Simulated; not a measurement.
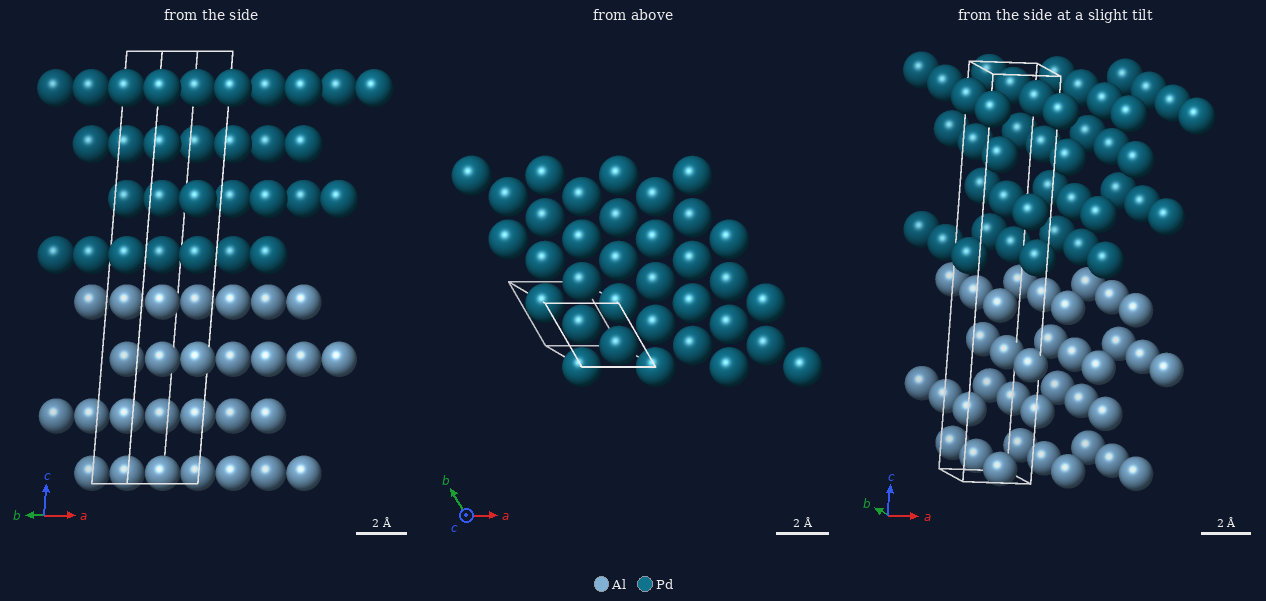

A spheres-only picture of a periodic stack of two materials, seen from the side, from above and from the side at a slight tilt; the box is the simulation cell in a reduced setting, and 3×3 cells are drawn in the plane (a layer on the cell's face shows at both ends).

### What does the stack consist of?

Al (1 1 1) (Fm-3m, 4 atoms) and Pd (1 1 1) (Fm-3m, 4 atoms).

### Give the in-plane cell and the period of the stack.

The in-plane vectors are 2.84 and 2.84 Å long, those of Al, to which Pd is strained; the stack repeats after 17.4 Å.

The atoms and the stacking vector were relaxed with DFT PBEsol, scalar-relativistic, plane waves, PAW, the in-plane cell held. The two parents, named as they started, are listed structures, not always the stable forms, and thin layers can change their stacking on relaxation.

Run time: the PBEsol cell relaxation behind this (8 atoms in its input) took 2 min (wall time) on one thread (processor not recorded). The program was a development build.
